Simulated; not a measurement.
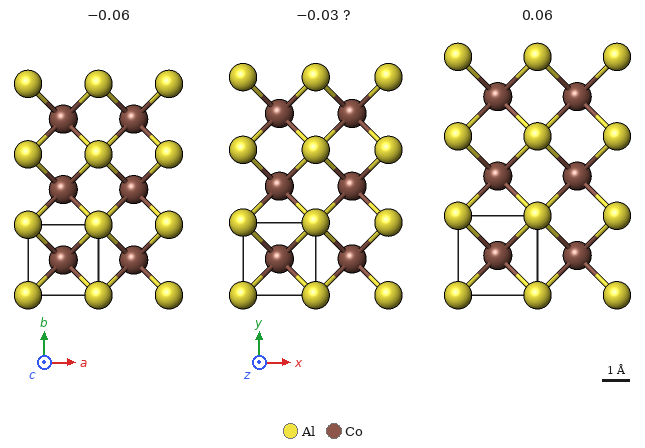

A scan of solid AlCo (Pm-3m): the cell is strained equally along x and y, with the atoms kept at their fractional coordinates. x, y and z are the Cartesian axes of the input. Style: ball-and-stick. Shown: the cell of the calculation, repeated 2 × 3 × 3 with one cell outlined, along the c axis.

All numbers below come from DFT PBEsol, scalar-relativistic, plane waves, PAW. (plane-wave cutoff 420 eV; k-point mesh 22 × 22 × 22; occupations gaussian; smearing width 0.15 eV; no spin polarisation). Energies (free energies at the smearing named) are counted from the relaxed crystal.

```tsv
strain	ΔE (meV/atom)
−0.0600	131.9
−0.0450	71.3
−0.0300	?
−0.0150	7.4
0.0000	0.0
0.0150	6.7
0.0300	25.9
0.0450	56.3
0.0525	75.3
0.0600	96.5
```

Estimate the missing energy from the other rows, and compare with the calculation.

A straight line between the two neighbours gives 39.3 meV/atom. A cubic through the four nearest rows (−0.0600, −0.0450, −0.0150, 0.0000) gives, with Lagrange weights, (−0.1667)(131.9) + (0.6667)(71.3) + (0.6667)(7.4) + (−0.1667)(0.0) = 30.5 meV/atom. The calculation gives 30.5 meV/atom, so the cubic is right to the digits shown and the straight line 8.8 meV/atom too high, as the curve bends upwards here.

The whole profile:

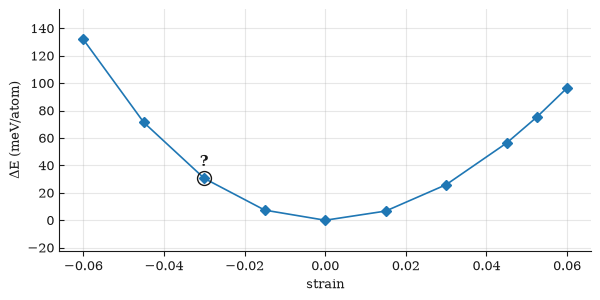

Time and hardware: 10 of the runs behind this (PBEsol single point; inputs of 2 atoms) needed 2.8 to 9.8 s of wall time each (median 7.4 s), on one thread of Intel Xeon 6975P-C (Granite Rapids). Launch command: `dft run input.yaml --threads 1 --pin off --max-ram 2560MiB --backend cpu --events-out ev --progress --plain --runs-dir out`. The hosts were shared, and the program was a development build.
